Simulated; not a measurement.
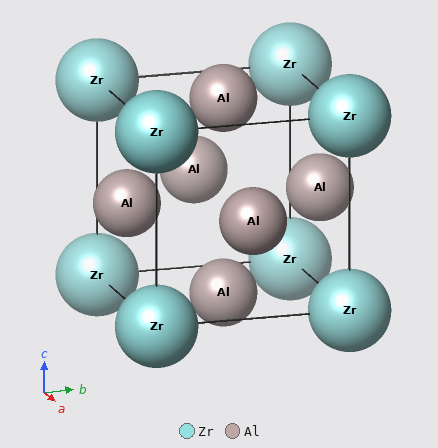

Spheres-only drawing of the structure, looking slightly off an axis. The conventional unit cell is drawn as a box.

The cell is given by a = 4.237 Å, b = 4.237 Å, c = 4.237 Å, α = 90.00°, β = 90.00°, γ = 90.00°.

What ratio of elements does the structure have?

ZrAl$_{3}$. The cell holds 1 Zr, 3 Al, counting shared atoms by their share.

Identify the space group.

Pm-3m (No. 221), with Zr on 1a and Al on 3c.

What is the name of this structure type?

Cu₃Au (L1₂) type.

The cell started as a structure listed in the Materials Project. The cell was then strained or its atoms displaced on purpose. It went into a calculation with the program.

At this level of theory the cell isn't at rest (stretched, at -8 GPa), so its distances can differ from those at equilibrium, the more so the softer the solid.

The PBE single point behind this (4 atoms in its input) took 1.9 s of wall time on one thread of AMD EPYC 9R45 (Zen 5). The host was shared, and the program was a development build.
